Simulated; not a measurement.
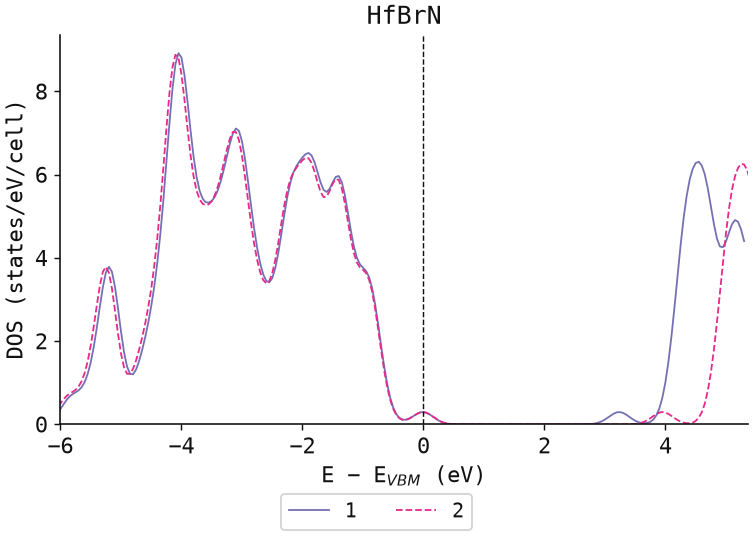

Total densities of states of HfBrN, space group Pmmn, 6 atoms in the cell, by two methods on the same cell. The curves are built from the levels of the k mesh with Gaussians 0.4 eV wide, which also blur the band edges. Each is counted from its own valence-band top.

Question: Which curve is which? The methods: HSE06, PBE0.

Answer: 1 is HSE06; 2 is PBE0. HSE06 gives a gap of 3.23 eV and PBE0 gives a gap of 3.95 eV.

Settings. HSE06: DFT, HSE06, plane waves, PAW, no spin polarisation, 4×4×2 k mesh, 420 eV cutoff. PBE0: DFT, PBE0, plane waves, PAW, no spin polarisation, 4×4×2 k mesh, 420 eV cutoff.

Spin-orbit coupling is left out, which matters for Hf.

Time and hardware: of two timed runs behind this, the shorter took 2.4 min of wall time and the longer 2.9 min, on one NVIDIA H100 GPU, with one thread of AMD EPYC 7R13 (Zen 3). Shared hosts; development build.
